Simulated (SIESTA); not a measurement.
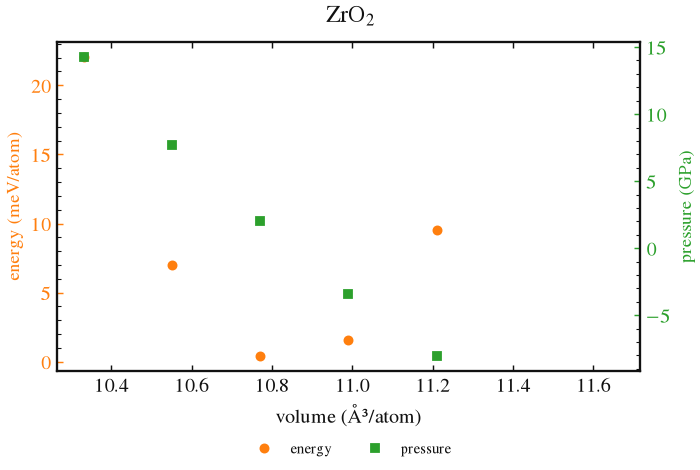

The picture above shows the energy and pressure against volume for ZrO₂, space group Fm-3m (No. 225).

Starting cell:
```xyz
3
Lattice="0.0000 2.5451 2.5451 2.5451 0.0000 2.5451 2.5451 2.5451 0.0000" Properties=species:S:1:pos:R:3 pbc="T T T"
Zr    0.0000    0.0000    0.0000
O     3.8176    3.8176    3.8176
O     1.2725    1.2725    1.2725
```

How it was computed, with SIESTA 5.4.2: DFT in numerical atomic orbitals with pseudopotentials, no spin polarisation; energies at scaled volumes of the given cell, shape and fractions fixed, counted from the fit's minimum, third-order Birch-Murnaghan fit. Level: LDA.

```json
{"setting": "k mesh", "value": "9×9×9"}
{"setting": "occupations", "value": "Fermi–Dirac"}
{"setting": "smearing width", "value": "0.05 eV"}
{"setting": "potentials", "value": "PseudoDojo 0.4 standard, converted to PSML, two zetas on semicore shells"}
{"setting": "program settings", "value": "basis DZP, mesh cutoff 800 Ry"}
```

The points at volume 11.43 Å³/atom and 11.65 Å³/atom are left out of the plot. What values does the calculation give there?

| volume (Å³/atom) | energy (meV/atom) | pressure (GPa) |
| --- | --- | --- |
| 11.43 | 23.70 | −12.58 |
| 11.65 | 43.64 | −16.39 |

Note: mulliken charges mean little with such far-reaching orbitals.

Timing: a run of the LDA equation of state behind this (3 atoms in its input) took 11 min of wall time on one thread of AMD EPYC 7R43 (Zen 3). The host was shared, so the time is rough.
